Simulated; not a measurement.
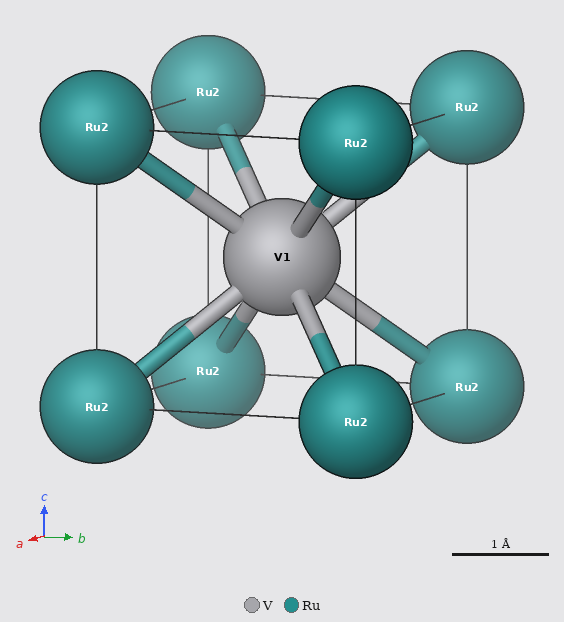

**Figure 1.** The structure (ball-and-stick view of the cell of the calculation, seen slightly off an axis; atoms are numbered from 1 in the order of the input). An atom can appear more than once, as a periodic image.

# Single-point calculation of VRu (part 1 of 2)

The run: single-point calculation of VRu (2 atoms in the cell). Method and program: DFT PBEsol, scalar-relativistic, plane waves, PAW, spin-polarised.

The structure derives from an entry of the Crystallography Open Database. It belongs to a series of runs on one base structure; here: volume × 0.97. Figures and captions count atoms from 1; the log counts them from 0 in places.

### The input
```yaml
crystal:
  lattice:
    - [2.9411965007, 0.0, 0.0]
    - [0.0, 2.9411965007, 0.0]
    - [0.0, 0.0, 2.9411965007]
  atoms:
    - { symbol: V, position: [0.5, 0.5, 0.5], spin: 0.3 }
    - { symbol: Ru, position: [0.0, 0.0, 0.0] }
basis:
  ecutwfc: 420
kpoints:
  mp_grid: { grid: [14, 14, 14] }
hamiltonian:
  xc: pbesol
scf:
  occupations: { method: gaussian, width: 0.1 }
output:
  forces: true
  stress: true
  eigenvalues: true
  populations: true
  write_density: true
  write_potential: true
  elf: true
  volumetric_format: npy
magnetization:
  spin_polarized: true
```

Run as:
```bash
dft run input.yaml --threads 1 --pin off --max-ram 2560MiB --backend cpu --events-out ev --progress --plain --runs-dir out
```

### Output
```
Engine: dft, aarch64-unknown-linux-gnu
Pseudopotentials: kind: paw
Pseudopotential: V, paw, valence charge 13, recommended cutoff 420 eV (normal), V.paw
Pseudopotential: Ru, paw, valence charge 16, recommended cutoff 420 eV (normal), Ru.paw
Functional definition: PBEsol
  exchange = pbesol_x
  correlation = pbesol_c
Crystal: 2 atoms, lattice volume = 25.443 Å³
Basis set: ecut = 420 eV, 485 PW (Γ), exchange–correlation on 40×40×40 points (8 copies of the dense FFT grid, shifted against one another)
Bands: 19, of which v1, the nominal top of the filled ones, is band 15 counted from 1 (14 counted from 0)
Symmetry: 48 space group operations
Space group: Pm-3m (ITA 221), of the structure as read, at distance tolerance 2.9e-5 Å
Magnetic group: BNS 221.92 (UNI 1594), of the structure as read, at distance tolerance 2.9e-5 Å
k-points: 120 of 2744
Non-local potential: V, projectors of the file, l = 0: 3, l = 1: 2, l = 2: 3, l = 3: 1
Non-local potential: Ru, projectors of the file, l = 0: 3, l = 1: 2, l = 2: 2, l = 3: 1
PAW form: soft (Blöchl's): semilocal exchange-correlation on the pseudo side does not see the compensation charge
PAW frozen core: V, regenerated for the run's functional, and the local potential with it (the file was generated under x = pbe(κ = 0.804, μ = 0.2195149727645171), c = pbe(β = 0.06672455060314922))
PAW frozen core: Ru, regenerated for the run's functional, and the local potential with it (the file was generated under x = pbe(κ = 0.804, μ = 0.2195149727645171), c = pbe(β = 0.06672455060314922))
PAW one-centre angular grid: V, 590 points (default); XC on 64 Gauss nodes
PAW one-centre angular grid: Ru, 590 points (default); XC on 64 Gauss nodes
Initial density: superposition of atomic densities (chi_scale 0.1, normalization cell)
Starting moments: Σ|m| = 0.3 μB on 1 of 2 sites
Initial wavefunctions: pseudopotential atomic-orbital guess
Functional: x = pbesol(κ = 0.804, μ = 0.12345679012345678), c = pbesol(β = 0.046)
SCF iter   1: F=—  HF=-8703.714337 eV  |F-HF|=—  |Δ(HF+E_count)|=         —  Δρ=7.38e-2 (↑7.38e-2 ↓6.50e-2)  dr2=4.52e0  dr2_m=3.77e-2  M=0.057 μB ∫|m|=0.069 μB  β_m=0.30  ethr=3.10e-3  ⟨swp⟩=5.0  Hψ=18047  notcnv=0
Mixer restart at iter 1: flushing history
preconditioner: auto → none  [metal: Δε(μ)=0.002 eV  Ē_g=5.716 eV  σ=0.100 eV  W_gap=0.01  n_scr=6 (ndim 8)  ℏωp=26.5 eV  f_vac=0.000  D(μ)=2.20/eV (n_scr^D=26)  sad-step TF]
SCF iter   2: F=—  HF=-8702.623698 eV  |F-HF|=—  |Δ(HF+E_count)|=    1.09e0  Δρ=4.65e-2 (↑4.65e-2 ↓4.15e-2)  dr2=1.81e0  dr2_m=1.58e-2  M=0.070 μB ∫|m|=0.082 μB  β_m=0.54  ethr=3.10e-3  ⟨swp⟩=2.4  Hψ=9228  notcnv=0  defer=78
SCF iter   3: F=—  HF=-8702.186384 eV  |F-HF|=—  |Δ(HF+E_count)|=   4.37e-1  Δρ=7.81e-3 (↑7.81e-3 ↓7.52e-3)  dr2=4.47e-2  dr2_m=4.09e-5  M=0.095 μB ∫|m|=0.104 μB  β_m=0.60  ethr=3.10e-3  ⟨swp⟩=2.2  Hψ=8564  notcnv=0  defer=78
SCF iter   4: F=—  HF=-8702.190234 eV  |F-HF|=—  |Δ(HF+E_count)|=   3.85e-3  Δρ=1.15e-2 (↑1.15e-2 ↓1.11e-2)  dr2=1.76e-1  dr2_m=2.55e-5  M=0.103 μB ∫|m|=0.113 μB  β_m=0.60  ethr=1.54e-4  ⟨swp⟩=2.1  Hψ=10982  notcnv=0  defer=21
SCF iter   5: F=—  HF=-8702.208633 eV  |F-HF|=—  |Δ(HF+E_count)|=   1.84e-2  Δρ=2.17e-3 (↑2.04e-3 ↓2.17e-3)  dr2=6.50e-3  dr2_m=3.80e-6  M=0.099 μB ∫|m|=0.107 μB  β_m=0.80  ethr=1.54e-4  ⟨swp⟩=2.2  Hψ=7714  notcnv=0  defer=21
SCF iter   6: F=—  HF=-8702.211936 eV  |F-HF|=—  |Δ(HF+E_count)|=   3.30e-3  Δρ=8.30e-4 (↑7.71e-4 ↓8.30e-4)  dr2=7.95e-4  dr2_m=5.33e-7  M=0.097 μB ∫|m|=0.106 μB  β_m=0.89  ethr=2.24e-5  ⟨swp⟩=1.7  Hψ=6037  notcnv=0  defer=21
SCF iter   7: F=—  HF=-8702.212121 eV  |F-HF|=—  |Δ(HF+E_count)|=   1.85e-4  Δρ=1.90e-4 (↑1.37e-4 ↓1.90e-4)  dr2=3.95e-5  dr2_m=5.18e-7  M=0.096 μB ∫|m|=0.104 μB  β_m=0.94  ethr=2.74e-6  ⟨swp⟩=2.2  Hψ=6336  notcnv=0  defer=21
SCF iter   8: F=—  HF=-8702.212119 eV  |F-HF|=—  |Δ(HF+E_count)|=   2.43e-6  Δρ=1.74e-4 (↑1.74e-4 ↓7.74e-5)  dr2=1.03e-5  dr2_m=2.72e-6  M=0.094 μB ∫|m|=0.102 μB  β_m=0.97  ethr=1.36e-7  ⟨swp⟩=2.0  Hψ=6675  notcnv=0  defer=21
SCF iter   9: F=—  HF=-8702.212123 eV  |F-HF|=—  |Δ(HF+E_count)|=   4.31e-6  Δρ=2.35e-4 (↑2.35e-4 ↓1.14e-4)  dr2=3.74e-5  dr2_m=2.49e-6  M=0.092 μB ∫|m|=0.100 μB  β_m=0.99  ethr=3.56e-8  ⟨swp⟩=1.4  Hψ=5170  notcnv=0  defer=21  recentre
SCF iter  10: F=—  HF=-8702.212120 eV  |F-HF|=—  |Δ(HF+E_count)|=   3.12e-6  Δρ=1.05e-4 (↑1.05e-4 ↓7.41e-5)  dr2=1.01e-6  dr2_m=1.73e-6  M=0.088 μB ∫|m|=0.095 μB  β_m=0.17  ethr=3.56e-8  ⟨swp⟩=2.1  Hψ=6259  notcnv=0  defer=21
SCF iter  11: F=—  HF=-8702.212120 eV  |F-HF|=—  |Δ(HF+E_count)|=   5.64e-8  Δρ=7.49e-5 (↑7.49e-5 ↓6.32e-5)  dr2=1.57e-7  dr2_m=9.93e-7  M=0.081 μB ∫|m|=0.088 μB  β_m=0.56  ethr=3.48e-9  ⟨swp⟩=2.2  Hψ=7829  notcnv=0  defer=21
SCF iter  12: F=—  HF=-8702.212120 eV  |F-HF|=—  |Δ(HF+E_count)|=   4.76e-7  Δρ=7.62e-5 (↑7.62e-5 ↓7.35e-5)  dr2=7.31e-6  dr2_m=2.32e-8  M=0.051 μB ∫|m|=0.055 μB  β_m=0.29  ethr=5.41e-10  ⟨swp⟩=3.1  Hψ=9838  notcnv=0  defer=21  recentre
SCF iter  13: F=—  HF=-8702.212120 eV  |F-HF|=—  |Δ(HF+E_count)|=   6.97e-8  Δρ=3.68e-5 (↑2.95e-5 ↓3.68e-5)  dr2=1.13e-7  dr2_m=1.20e-7  M=0.070 μB ∫|m|=0.075 μB  β_m=0.50  ethr=5.41e-10  ⟨swp⟩=3.0  Hψ=9613  notcnv=0  defer=21
SCF iter  14: F=—  HF=-8702.212122 eV  |F-HF|=—  |Δ(HF+E_count)|=   1.46e-6  Δρ=1.88e-5 (↑1.71e-5 ↓1.88e-5)  dr2=4.78e-8  dr2_m=1.04e-8  M=0.042 μB ∫|m|=0.045 μB  β_m=0.87  ethr=3.89e-10  ⟨swp⟩=3.1  Hψ=9805  notcnv=0  defer=21
SCF iter  15: F=—  HF=-8702.212123 eV  |F-HF|=—  |Δ(HF+E_count)|=   6.16e-7  Δρ=1.74e-5 (↑1.74e-5 ↓1.34e-5)  dr2=2.65e-7  dr2_m=2.99e-9  M=0.023 μB ∫|m|=0.025 μB  β_m=0.84  ethr=1.65e-10  ⟨swp⟩=3.1  Hψ=10759  notcnv=0  defer=21  recentre
SCF iter  16: F=—  HF=-8702.212123 eV  |F-HF|=—  |Δ(HF+E_count)|=   3.86e-8  Δρ=5.22e-6 (↑5.22e-6 ↓3.22e-6)  dr2=2.61e-8  dr2_m=3.02e-10  M=0.025 μB ∫|m|=0.027 μB  β_m=0.75  ethr=1.65e-10  ⟨swp⟩=2.1  Hψ=7902  notcnv=0  defer=21
SCF iter  17: F=—  HF=-8702.212123 eV  |F-HF|=—  |Δ(HF+E_count)|=  5.86e-10  Δρ=1.98e-6 (↑1.10e-6 ↓1.98e-6)  dr2=8.50e-10  dr2_m=4.36e-10  M=0.023 μB ∫|m|=0.025 μB  β_m=0.79  ethr=9.01e-11  ⟨swp⟩=2.2  Hψ=7484  notcnv=0  defer=21
SCF iter  18: F=—  HF=-8702.212123 eV  |F-HF|=—  |Δ(HF+E_count)|=   2.86e-9  Δρ=1.05e-6 (↑8.95e-7 ↓1.05e-6)  dr2=2.33e-11  dr2_m=2.06e-10  M=0.024 μB ∫|m|=0.026 μB  β_m=0.90  ethr=2.93e-12  ⟨swp⟩=3.0  Hψ=9431  notcnv=0  defer=21
SCF iter  19: F=-8702.212123 eV  HF=-8702.212123 eV  |F-HF|=2.84e-10  |Δ(HF+E_count)|=   2.54e-9  Δρ=6.40e-7 (↑6.40e-7 ↓3.64e-7)  dr2=3.14e-10  dr2_m=1.83e-11  M=0.025 μB ∫|m|=0.028 μB  ethr=1.00e-12  ⟨swp⟩=4.4  Hψ=25003  notcnv=0
SCF 1 converged in 19 iterations: F = -8702.212123 eV  dr2 = 3.14e-10
  greatest PAW one-centre occupation: 1.000 electrons in one spin orbital (limit 2), on the V atom at site 0 (counted from 0), in its partial waves of l = 0
Starting moments: Σ|m| = 6 μB on 2 of 2 sites
```

Cost: a run of the PBEsol single point behind this (2 atoms in its input) took 27 s on one thread of Arm Neoverse V2, with a peak memory of 0.4 GiB. The host was shared, and the program was a development build.
